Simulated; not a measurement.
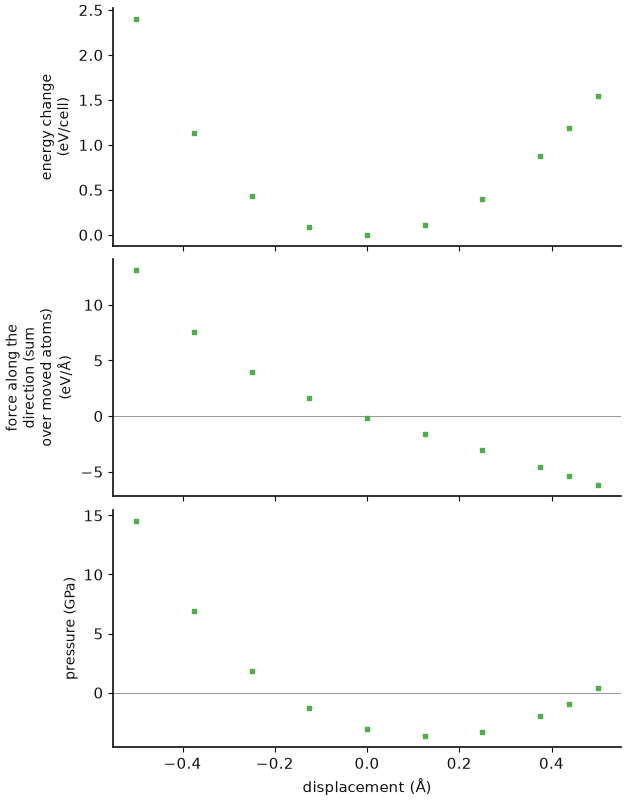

The figure shows the energy change, force along the direction (sum over moved atoms) and pressure against displacement for SnO, space group Pmn2_1 (No. 31).

The given structure:
```
CELL_PARAMETERS angstrom
3.35500 0.00000 0.00000
0.00000 5.67410 0.00000
0.00000 0.00000 4.22197
ATOMIC_POSITIONS crystal
Sn 0.00000 0.23191 0.51314
Sn 0.50000 0.76809 0.01314
O 0.00000 0.89125 0.73686
O 0.50000 0.10875 0.23686
```

Method: all atoms of one element of a crystal moved along a line, all else fixed, by plane-wave density functional theory with PAW datasets, free energies less that of the undisturbed cell, pressure positive in compression; scalar-relativistic. Level: PBEsol, no spin polarisation.

wave cutoff 420 eV; k mesh 8×6×6; occupations Gaussian; smearing width 0.05 eV; k shift (0, 0, 0) (mesh steps); start as given; moved element Sn; direction (0.5774, 0.5774, 0.5774) (Cartesian unit vector).

Question: Is the given structure stable along this path?

Answer: Yes: the energy rises on both sides of the starting structure, which is therefore a minimum along this path.

Question: How does the force along the direction (sum over moved atoms) vary with displacement?

Answer: It falls from 13.2 eV/Å at displacement −0.5000 Å to −6.2 eV/Å at 0.5000 Å, and changes sign near −0.01 Å.

Caveats: reference crystal is not relaxed.

Timing: 10 of the runs behind this (PBEsol single point; inputs of 4 atoms) took 5.1 to 7.5 s of wall time each (median 7 s), on 1 to 2 threads of Arm Neoverse V2 (where recorded). Some hosts were shared, so the times are rough. The program was a development build.
